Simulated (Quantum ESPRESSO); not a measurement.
**Electronic-structure run, with input and output: MoS4 (part 2 of 2)**

MoS4 (slab, 5 atoms in the cell); Kohn-Sham DFT of a periodic cell, PBE, PseudoDojo 0.5 SR PBE stringent, no spin polarisation (Quantum ESPRESSO 7.5); cutoff 1224.51 eV, 15×15×1 k-mesh, Gaussian smearing of 0.136 eV. The structure derives from a Materials Project entry.

Geometry of the input (Å; fractional positions):
```
3.1841  0.0000  0.0000
-1.5921  2.7575  0.0000
0.0000  0.0000  46.5665
S  0.3333  0.6667  0.1611
S  0.3333  0.6667  0.4667
Mo 0.0000  0.0000  0.5000
S  0.3333  0.6667  0.5333
S  0.3333  0.6667  0.8389
```

### The program's output, continued
```
     negative rho (up, down):  3.825E-05 0.000E+00

     total energy              =    -228.48104992 Ry
     estimated scf accuracy    <       0.00000011 Ry

     iteration # 18     ecut=    90.00 Ry     beta= 0.30
     Davidson diagonalization with overlap
     ethr =  2.83E-10,  avg # of iterations =  2.3

     negative rho (up, down):  2.409E-05 0.000E+00

     total energy              =    -228.48104988 Ry
     estimated scf accuracy    <       0.00000003 Ry

     iteration # 19     ecut=    90.00 Ry     beta= 0.30
     Davidson diagonalization with overlap
     ethr =  8.38E-11,  avg # of iterations =  3.0

     negative rho (up, down):  8.812E-06 0.000E+00

     total energy              =    -228.48104988 Ry
     estimated scf accuracy    <       0.00000001 Ry

     iteration # 20     ecut=    90.00 Ry     beta= 0.30
     Davidson diagonalization with overlap
     ethr =  3.70E-11,  avg # of iterations =  2.3

     negative rho (up, down):  2.016E-06 0.000E+00

     total energy              =    -228.48104991 Ry
     estimated scf accuracy    <          7.7E-09 Ry

     iteration # 21     ecut=    90.00 Ry     beta= 0.30
     Davidson diagonalization with overlap
     ethr =  2.04E-11,  avg # of iterations =  1.4

     End of self-consistent calculation

          k = 0.0000 0.0000 0.0000 ( 39619 PWs)   bands (ev):

   -64.2743 -38.4168 -38.2093 -38.2093 -17.5015 -16.1579 -15.4262 -15.4262
    -9.0104  -6.0627  -6.0627  -5.1064  -4.9425  -4.9425  -4.7794  -4.7794
    -3.3406  -1.4750  -1.4750  -1.4750  -1.4750  -0.6249  -0.6249  -0.3489
    -0.3489   2.2345   2.4634

          k = 0.0000 0.1023 0.0000 ( 39533 PWs)   bands (ev):

   -64.2727 -38.4136 -38.2258 -38.2131 -17.4357 -16.1317 -15.3752 -15.3752
    -8.9354  -6.2104  -5.9935  -5.5220  -5.0490  -4.7294  -4.7294  -4.6225
    -3.3753  -1.7602  -1.7602  -1.5355  -1.5355  -0.7181  -0.5334  -0.5056
    -0.4256   2.3777   2.5495

          k = 0.0000 0.2047 0.0000 ( 39644 PWs)   bands (ev):

   -64.2682 -38.4045 -38.2722 -38.2236 -17.2449 -16.0558 -15.2260 -15.2260
    -8.7320  -6.5817  -6.0415  -5.7948  -5.3204  -4.5833  -4.5833  -4.4351
    -3.5161  -2.4916  -2.4916  -1.6993  -1.6993  -0.8943  -0.8272  -0.6210
    -0.2058   2.6822   2.8024

          k = 0.0000 0.3070 0.0000 ( 39724 PWs)   bands (ev):

   -64.2615 -38.3910 -38.3400 -38.2392 -16.9493 -15.9386 -14.9908 -14.9908
    -8.4883  -7.0071  -6.5709  -5.6626  -5.4947  -4.5079  -4.3542  -4.3542
    -3.8149  -3.4415  -3.4415  -1.9240  -1.9240  -1.1373  -0.8577  -0.7108
     0.1573   3.0770   3.2066

          k = 0.0000 0.4094 0.0000 ( 39756 PWs)   bands (ev):

   -64.2537 -38.4170 -38.3754 -38.2570 -16.5834 -15.7948 -14.6931 -14.6931
    -8.4216  -7.2584  -7.0907  -5.9987  -5.1421  -4.7358  -4.4280  -4.4280
    -4.1752  -4.0666  -4.0666  -2.1617  -2.1617  -1.1561  -1.0586  -0.3721
     0.4859   3.5377   3.7241

          k = 0.0000 0.5117 0.0000 ( 39768 PWs)   bands (ev):

   -64.2463 -38.4897 -38.3605 -38.2739 -16.1988 -15.6465 -14.3724 -14.3724
    -8.6535  -7.5638  -7.2950  -6.2805  -5.3201  -5.3201  -4.9668  -4.8041
    -4.3505  -3.7606  -3.7606  -2.3722  -2.3722  -1.1722  -1.0186   0.0287
     0.7302   3.9558   4.5242

          k = 0.0000 0.6141 0.0000 ( 39834 PWs)   bands (ev):

   -64.2406 -38.5460 -38.3489 -38.2871 -15.8664 -15.5217 -14.0889 -14.0889
    -8.9521  -7.9317  -7.3637  -6.4805  -6.0067  -6.0067  -5.1277  -4.5482
    -4.2351  -3.4939  -3.4939  -2.5269  -2.5269  -1.1923  -0.8223   0.3411
     0.8815   3.4755   4.5475

          k = 0.0000 0.7164 0.0000 ( 39832 PWs)   bands (ev):

   -64.2374 -38.5766 -38.3425 -38.2943 -15.6689 -15.4495 -13.9177 -13.9177
    -9.1407  -8.1343  -7.4516  -6.5838  -6.3855  -6.3855  -5.2058  -4.4153
    -4.0452  -3.3351  -3.3351  -2.6084  -2.6084  -1.1700  -0.6652   0.4945
     0.9515   2.8721   4.8515

          k = 0.0886 0.1535 0.0000 ( 39597 PWs)   bands (ev):

   -64.2696 -38.4074 -38.2567 -38.2208 -17.3073 -16.0806 -15.2751 -15.2751
    -8.7952  -6.4672  -5.8813  -5.8622  -5.2859  -4.6313  -4.6313  -4.4235
    -3.4631  -2.2503  -2.2503  -1.6656  -1.6656  -0.8422  -0.7950  -0.5698
    -0.2756   2.5942   2.7191

          k = 0.0886 0.2559 0.0000 ( 39675 PWs)   bands (ev):

   -64.2640 -38.3961 -38.3124 -38.2353 -17.0639 -15.9838 -15.0827 -15.0827
    -8.5632  -6.8584  -6.3276  -5.6772  -5.6257  -4.4435  -4.4435  -4.3447
    -3.6870  -3.0509  -3.0509  -1.9024  -1.9024  -1.0901  -0.8790  -0.7821
     0.0893   2.9398   3.0494

          k = 0.0886 0.3582 0.0000 ( 39757 PWs)   bands (ev):

   -64.2568 -38.3829 -38.3816 -38.2538 -16.7323 -15.8524 -14.8153 -14.8153
    -8.3865  -7.1850  -6.8257  -6.0486  -5.3398  -4.4832  -4.1844  -4.1844
    -4.0248  -3.9813  -3.9813  -2.1806  -2.1806  -1.2519  -0.9427  -0.6738
     0.4543   3.3791   3.5176

          k = 0.0886 0.4606 0.0000 ( 39769 PWs)   bands (ev):

   -64.2492 -38.4557 -38.3664 -38.2732 -16.3549 -15.7045 -14.5038 -14.5038
    -8.4884  -7.3437  -7.2657  -6.3157  -5.0989  -4.8944  -4.8944  -4.7366
    -4.2608  -3.8856  -3.8856  -2.4453  -2.4453  -1.2743  -0.9750  -0.3020
     0.7319   3.8612   4.0619

          k = 0.0886 0.5629 0.0000 ( 39791 PWs)   bands (ev):

   -64.2426 -38.5184 -38.3531 -38.2900 -15.9923 -15.5652 -14.1974 -14.1974
    -8.7690  -7.7987  -7.2884  -6.4815  -5.6698  -5.6698  -4.9809  -4.9384
    -4.2027  -3.5957  -3.5957  -2.6578  -2.6578  -1.2111  -0.8864   0.0922
     0.8725   3.9356   4.5264

          k = 0.0886 0.6653 0.0000 ( 39849 PWs)   bands (ev):

   -64.2382 -38.5606 -38.3440 -38.3014 -15.7223 -15.4640 -13.9646 -13.9646
    -9.0088  -8.1090  -7.3876  -6.5692  -6.1980  -6.1980  -5.1468  -4.7966
    -4.0008  -3.3787  -3.3787  -2.7940  -2.7940  -1.1564  -0.7168   0.4155
     0.8637   3.1964   4.8909

          k = 0.0886 0.7676 0.0000 ( 39866 PWs)   bands (ev):

   -64.2366 -38.5755 -38.3408 -38.3054 -15.6209 -15.4267 -13.8762 -13.8762
    -9.1007  -8.2191  -7.4435  -6.5963  -6.3870  -6.3870  -5.2048  -4.7375
    -3.8915  -3.2972  -3.2972  -2.8407  -2.8407  -1.1477  -0.6132   0.5858
     0.7901   2.8641   4.8309

          k = 0.1773 0.3070 0.0000 ( 39751 PWs)   bands (ev):

   -64.2579 -38.3838 -38.3682 -38.2553 -16.7838 -15.8722 -14.8574 -14.8574
    -8.3769  -7.1415  -6.6386  -6.2129  -5.4337  -4.3035  -4.2251  -4.2251
    -3.9612  -3.7681  -3.7681  -2.2634  -2.2634  -1.2976  -0.9025  -0.8620
     0.4816   3.3350   3.4480

          k = 0.1773 0.4094 0.0000 ( 39784 PWs)   bands (ev):

   -64.2508 -38.4302 -38.3696 -38.2797 -16.4383 -15.7345 -14.5739 -14.5739
    -8.3644  -7.2295  -7.1253  -6.5292  -5.3556  -4.5466  -4.5466  -4.4506
    -4.1875  -3.9526  -3.9526  -2.6638  -2.6638  -1.3945  -0.9083  -0.6477
     0.8047   3.8211   3.9669

          k = 0.1773 0.5117 0.0000 ( 39759 PWs)   bands (ev):

   -64.2441 -38.4884 -38.3559 -38.3036 -16.0775 -15.5916 -14.2710 -14.2710
    -8.5569  -7.6796  -7.1796  -6.6162  -5.4252  -5.2853  -5.2853  -4.7234
    -4.1805  -3.6652  -3.6652  -3.0104  -3.0104  -1.2880  -0.8692  -0.3047
     0.9823   4.2444   4.8544

          k = 0.1773 0.6141 0.0000 ( 39802 PWs)   bands (ev):

   -64.2388 -38.5334 -38.3453 -38.3223 -15.7684 -15.4705 -14.0057 -14.0057
    -8.7682  -8.1127  -7.2488  -6.6072  -5.8726  -5.8726  -5.4350  -5.0029
    -4.0008  -3.4173  -3.4173  -3.2567  -3.2567  -1.1477  -0.7477   0.0460
     0.9953   3.7277   5.0438

          k = 0.1773 0.7164 0.0000 ( 39846 PWs)   bands (ev):

   -64.2359 -38.5578 -38.3394 -38.3326 -15.5865 -15.4002 -13.8470 -13.8470
    -8.8934  -8.3476  -7.3661  -6.5717  -6.2016  -6.2016  -5.3931  -5.1828
    -3.8096  -3.3833  -3.3833  -3.2709  -3.2709  -1.1850  -0.5119   0.3029
     0.9062   3.1497   5.5086

          k = 0.2659 0.4606 0.0000 ( 39763 PWs)   bands (ev):

   -64.2446 -38.4742 -38.3570 -38.3121 -16.1074 -15.6003 -14.2969 -14.2969
    -8.4587  -7.6196  -7.1145  -6.7021  -5.6491  -5.0853  -5.0853  -4.5919
    -4.1820  -3.6898  -3.6898  -3.2179  -3.2179  -1.3287  -0.8531  -0.4915
     1.0433   4.2990   4.5178

          k = 0.2659 0.5629 0.0000 ( 39795 PWs)   bands (ev):

   -64.2391 -38.5088 -38.3460 -38.3436 -15.7951 -15.4724 -14.0298 -14.0298
    -8.5635  -8.1181  -7.0586  -6.6593  -5.9798  -5.5545  -5.5545  -4.8672
    -4.0334  -3.6895  -3.6895  -3.4400  -3.4400  -1.1644  -0.7472  -0.2634
     1.1556   4.2474   5.0332

          k = 0.2659 0.6653 0.0000 ( 39860 PWs)   bands (ev):

   -64.2354 -38.5306 -38.3665 -38.3385 -15.5673 -15.3784 -13.8310 -13.8310
    -8.6087  -8.4602  -7.2075  -6.5400  -6.1052  -5.8880  -5.8880  -5.1491
    -3.9911  -3.9911  -3.7973  -3.2569  -3.2569  -1.2789  -0.4013  -0.0763
     1.1826   3.6290   5.2955

          k = 0.2659 0.7676 0.0000 ( 39865 PWs)   bands (ev):

   -64.2341 -38.5380 -38.3749 -38.3358 -15.4831 -15.3435 -13.7566 -13.7566
    -8.6121  -8.5810  -7.3171  -6.4701  -6.1185  -6.0106  -6.0106  -5.2775
    -4.0933  -4.0933  -3.6631  -3.1891  -3.1891  -1.3902  -0.2048  -0.0053
     1.1813   3.3334   5.3909

          k = 0.3545 0.6141 0.0000 ( 39875 PWs)   bands (ev):

   -64.2352 -38.5147 -38.3849 -38.3382 -15.5613 -15.3699 -13.8261 -13.8261
    -8.5042  -8.4605  -7.0174  -6.5388  -6.5278  -5.6820  -5.6820  -5.1304
    -4.3076  -4.3076  -3.7994  -3.2527  -3.2527  -1.3248  -0.3575  -0.2250
     1.3028   4.0015   4.8738

          k = 0.3545 0.7164 0.0000 ( 39923 PWs)   bands (ev):

   -64.2331 -38.5109 -38.4145 -38.3339 -15.4280 -15.3097 -13.7080 -13.7080
    -8.7222  -8.2844  -7.2434  -6.7418  -6.3619  -5.6943  -5.6943  -5.3716
    -4.7032  -4.7032  -3.5552  -3.1455  -3.1455  -1.5870  -0.2143   0.0030
     1.4026   3.6934   4.6665

          k = 0.4432 0.7676 0.0000 ( 39897 PWs)   bands (ev):

   -64.2323 -38.4898 -38.4457 -38.3323 -15.3783 -15.2841 -13.6636 -13.6636
    -8.8183  -7.9785  -7.4665  -6.9524  -6.2461  -5.5030  -5.2906  -5.2906
    -5.2906  -5.2906  -3.4194  -3.1056  -3.1056  -1.7628  -0.2720   0.1805
     1.4997   3.8379   4.2621

     the Fermi energy is    -3.2586 ev

!    total energy              =    -228.48104991 Ry
     estimated scf accuracy    <          4.5E-09 Ry
     smearing contrib. (-TS)   =      -0.00449418 Ry
     internal energy E=F+TS    =    -228.47655573 Ry

     The total energy is F=E-TS. E is the sum of the following terms:
     one-electron contribution =   -2356.17784344 Ry
     hartree contribution      =    1178.34093021 Ry
     xc contribution           =     -45.13641701 Ry
     ewald contribution        =     994.49677451 Ry

     convergence has been achieved in  21 iterations

     Forces acting on atoms (cartesian axes, Ry/au):

     atom    1 type  1   force =     0.00000000    0.00000000    0.00000976
     atom    2 type  1   force =     0.00000000    0.00000000   -0.00841687
     atom    3 type  2   force =     0.00000000    0.00000000    0.00000000
     atom    4 type  1   force =     0.00000000   -0.00000000    0.00841687
     atom    5 type  1   force =     0.00000000    0.00000000   -0.00000976

     Total force =     0.011903     Total SCF correction =     0.000154

=------------------------------------------------------------------------------=
   JOB DONE.
=------------------------------------------------------------------------------=
```

### File pp_potential.out
```
This program is part of the open-source Quantum ESPRESSO suite
     for quantum simulation of materials; please cite
         "P. Giannozzi et al., J. Phys.:Condens. Matter 21 395502 (2009);
         "P. Giannozzi et al., J. Phys.:Condens. Matter 29 465901 (2017);
         "P. Giannozzi et al., J. Chem. Phys. 152 154105 (2020);
          URL
     in publications or presentations arising from this work. More details at

     ./tmp/pwscf.save/

     IMPORTANT: XC functional enforced from input :
     Exchange-correlation= PBE
                           (   1   4   3   4   0   0   0)
     Any further DFT definition will be discarded
     Please, verify this is what you really want

     G-vector sticks info
     --------------------
     sticks:   dense  smooth     PW     G-vecs:    dense   smooth      PW
     Sum         913     913    253               318219   318219   49173

     Using Slab Decomposition

     Calling punch_plot, plot_num =  11
     Writing data to file  potential.dat
     Reading data from file  potential.dat

     Writing data to be plotted to file potential.cube
     Plot Type: 3D                     Output format: Gaussian cube

=------------------------------------------------------------------------------=
   JOB DONE.
=------------------------------------------------------------------------------=
```

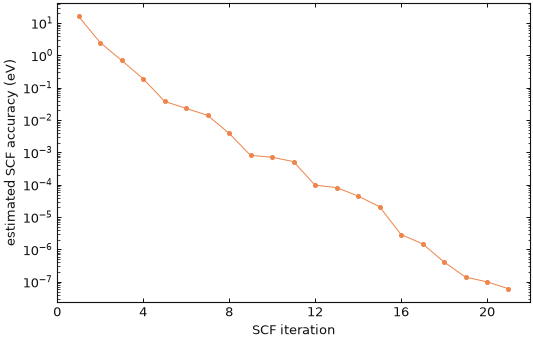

Convergence of the self-consistent field: estimated SCF accuracy against the iteration. The field takes 21 iterations in all.

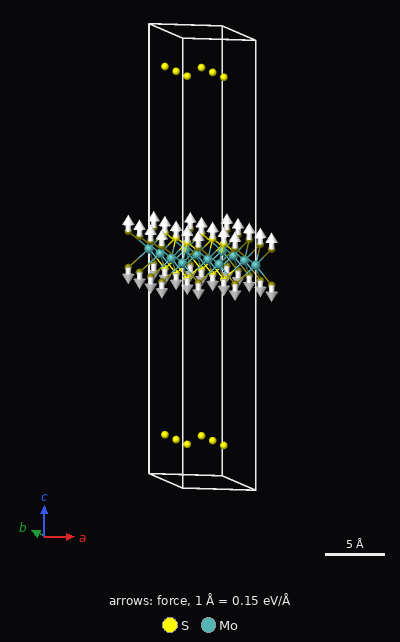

Forces on the atoms as white arrows (ball-and-stick view of the 2 × 3 repeat of the cell, with the vacuum cut short, seen slightly off an axis; neighbours outside the cell are drawn fainter). The largest act on S2, S4 (0.22 eV/Å). Atoms are counted from 1 in the order of the input and aren't labelled in the picture. The geometry is not a stationary point of this energy.

### Results in brief

```csv
quantity,value
outcome,converged
electrons treated,38
free energy,−3108.6430 eV
"work function, top face",7.03 eV
"work function, bottom face",7.03 eV
Fermi energy,−3.259 eV
gap on the k-point mesh,none (metallic)
work function (upper face),7.03 eV
largest force (length of the vector),0.216 eV/Å
wall time,11 min (CPU time 22 min)
peak memory,1.5 GiB
```

### Remarks

Settings noted for this run: k set to [15, 15, 1] (from [10, 10, 1]). Notes on the run: negative rho.

Hardware used: 2 MPI ranks of Arm Neoverse V2. The host was shared with other jobs.
